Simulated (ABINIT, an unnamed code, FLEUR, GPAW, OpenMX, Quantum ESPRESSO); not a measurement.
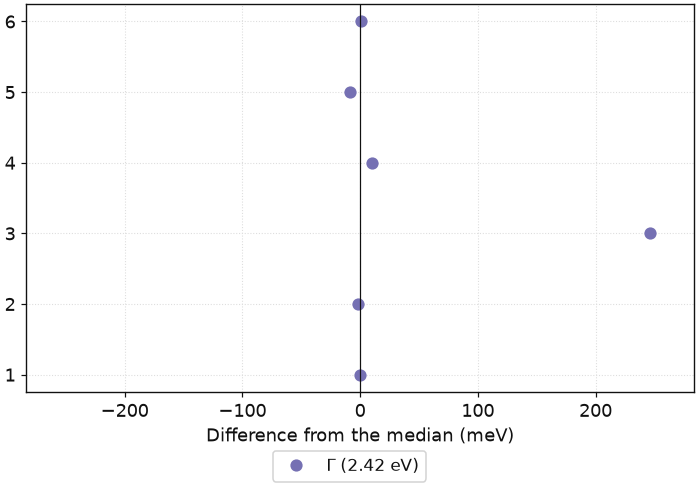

Lowest conduction level at Γ, counted from the valence-band top at Γ, for zincblende MgTe, space group F-43m (No. 216), 2 atoms in the primitive cell; cubic a = 6.464 Å. Six programs ran PBE (no spin polarisation, no spin-orbit coupling) on the same cell and 7×7×7 k mesh. The plot shows each result less the median of the plane-wave and all-electron runs, which the legend gives.

Q: The programs are ABINIT, the unnamed code, FLEUR, GPAW, OpenMX and Quantum ESPRESSO. Which number lies farthest out, and which program is it likely to be?

A: Number 3, off by +247 meV at Γ; it is OpenMX (local basis). The numbers: 1 Quantum ESPRESSO; 2 the unnamed code; 3 OpenMX; 4 GPAW; 5 FLEUR; 6 ABINIT.

The plane-wave and all-electron programs (unnamed code, FLEUR, GPAW, ABINIT and Quantum ESPRESSO) agree within 19 meV at this point; their potentials differ as well, also in the shells treated as valence. OpenMX departs by +247 meV (at Γ).

```
         program          kind  valence electrons  Γ (eV)
Quantum ESPRESSO   plane waves                  8   2.422
         unnamed   plane waves                 26   2.421
          OpenMX   local basis                 24   2.669
            GPAW   plane waves                 16   2.433
           FLEUR  all-electron                  –   2.414
          ABINIT   plane waves                 16   2.423
```

Settings. SSSP 1.3 efficiency PBE, 748 eV cutoff, Fermi-Dirac smearing of 0.05 eV (Quantum ESPRESSO 7.5). Unnamed-code PAW, 420 eV cutoff, Fermi-Dirac smearing of 0.05 eV (unnamed code). OpenMX 2013 PBE set, Te7.0-s3p2d2f1, Mg7.0-s3p2d1, grid cutoff 500 Ry, Fermi-Dirac smearing of 0.05 eV (OpenMX). GPAW PAW data sets (gpaw-data 1.2.1), 800 eV cutoff, Fermi-Dirac smearing of 0.05 eV (GPAW). all-electron, Fermi-Dirac smearing of 0.05 eV (FLEUR MaX-R8.1 (later development tree)). JTH PAW PBE v2.0, 517 eV cutoff, Fermi-Dirac smearing of 0.05 eV (ABINIT 10.8.3 (patched build)).

Spin-orbit coupling is left out, which matters for Te. LDA, GGA and most meta-GGA functionals understate gaps. The usual form of MgTe is wurtzite or NiAs-type. OpenMX: the basis of atomic orbitals isn't converged, which shifts gaps and empty levels.

Wall time with 2 atoms in the input: PBE single point in the unnamed code, 1.2 s on 2 threads. The hosts were shared, so the times are rough. The unnamed code was a development build.
